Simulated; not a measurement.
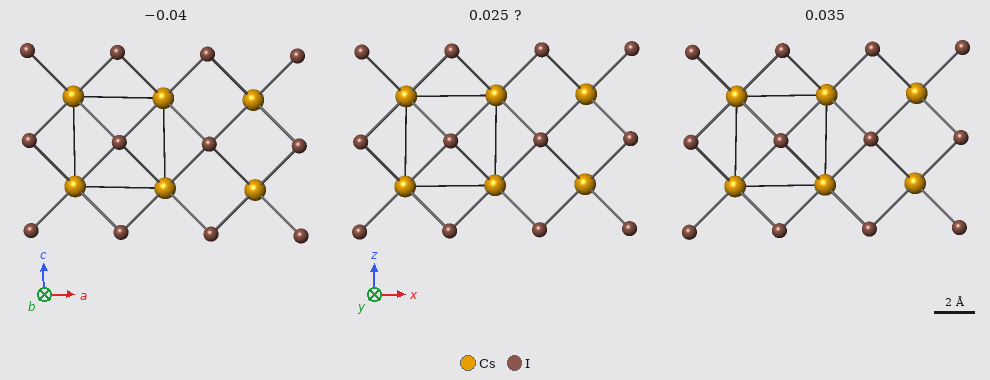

A scan of solid CsI (Pm-3m): the cell is strained in shear in the xz plane, with the atoms kept at their fractional coordinates. x, y and z are the Cartesian axes of the input. Style: ball-and-stick. Shown: the cell of the calculation, repeated 2 × 2 × 1 with one cell outlined, along the b axis.

Method: DFT PBE, scalar-relativistic, plane waves, PAW. Set-up: plane-wave cutoff 420 eV; k-point mesh 6 × 6 × 6; occupations gaussian; smearing width 0.05 eV; no spin polarisation. Energies (free energies at the smearing named) are counted from the cell as listed in its source, which wasn't relaxed.

```csv
engineering shear strain,E − E(ref) (meV/atom)
−0.040,1.65
−0.020,0.41
0.000,0.00
0.005,0.03
0.010,0.10
0.015,0.23
0.025,?
0.030,0.92
0.035,1.26
```

> Estimate the missing energy from the other rows, and compare with the calculation.

A straight line between the two neighbours gives 0.69 meV/atom. A cubic through the four nearest rows (0.010, 0.015, 0.030, 0.035) gives, with Lagrange weights, (−0.2000)(0.10) + (0.5000)(0.23) + (1.0000)(0.92) + (−0.3000)(1.26) = 0.64 meV/atom. The calculation gives 0.64 meV/atom, so the cubic is right to the digits shown and the straight line 0.05 meV/atom too high, as the curve bends upwards here.

The whole profile:

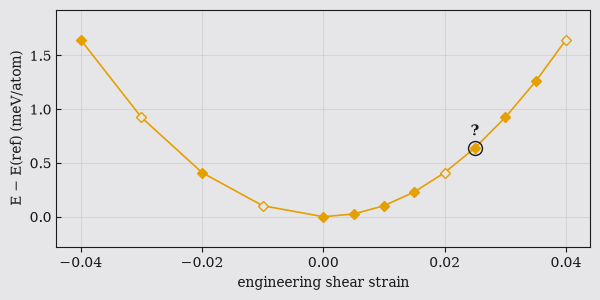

Timing: 9 of the runs behind this (PBE single point; inputs of 2 atoms) took 2.5 to 5.6 s of wall time each (median 4.2 s), on one thread of Arm Neoverse V2. Launch command: `dft run input.yaml --threads 1 --pin off --max-ram 2560MiB --backend cpu --events-out ev --progress --plain --runs-dir out`. The hosts were shared, and the program was a development build.
